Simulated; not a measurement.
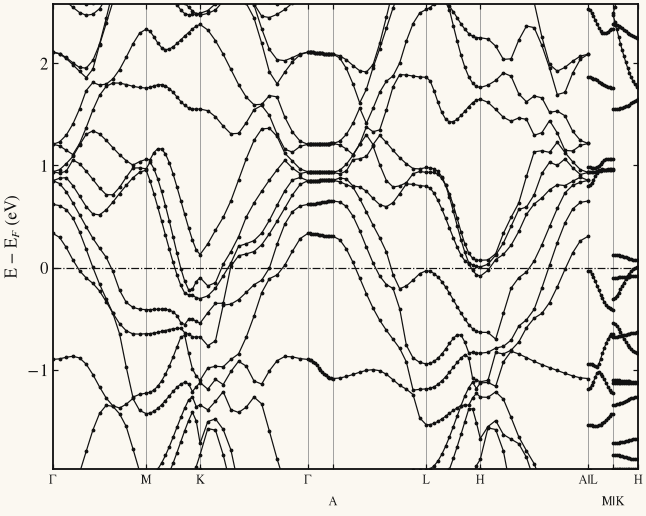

Band structure. Energies are counted from the Fermi level.

Q: What lattice type does the k path imply?

A: A hexagonal (primitive) lattice: the path Γ–M–K–Γ–A–L–H–A|L–M|K–H runs through the special points of its Brillouin zone.

System: Ti3Al, space group P-6m2 (No. 187), 4 atoms in the cell.

Space group P-6m2 (No. 187). a = 2.928 Å, b = 2.928 Å, c = 9.411 Å, α = 90.00°, β = 90.00°, γ = 120.00°
```
atom  site  symmetry       x       y       z
  Ti    2h       3m.  0.3333  0.6667  0.2494
  Ti    1e      -6m2  0.6667  0.3333  0.0000
  Al    1f      -6m2  0.6667  0.3333  0.5000
```

Method: PBEsol, built-in PAW, no spin polarisation, no spin-orbit coupling, 9×9×3 k mesh, 420 eV cutoff, Fermi-Dirac smearing of 0.05 eV.

Q: Does this material conduct, going by its bands?

A: A metal: 5 bands cross the Fermi level along this path.

Q: Which levels at A lie nearest to the Fermi level?

A: At A the nearest levels lie 1.09 eV below and 0.31 eV above the Fermi level.

The PAW data sets were made with another functional. The k mesh is thin for a metal, so its Fermi level is uncertain. The cell is under a strain of +2 % (uniaxial). The cell is at −5 GPa in this functional. The cell comes from a database of computed structures, and whether it is the stable form of this composition wasn't checked.

The PBEsol band structure behind this (4 atoms in its input) took 3.1 s of wall time on 2 threads of Intel Xeon 6975P-C (Granite Rapids), with a peak memory of 0.44 GiB. Command: `dft run input.yaml --threads 2 --pin off --max-ram 5632MiB --backend cpu --events-out ev --progress --plain --runs-dir out`. The host was shared, and the program was a development build.
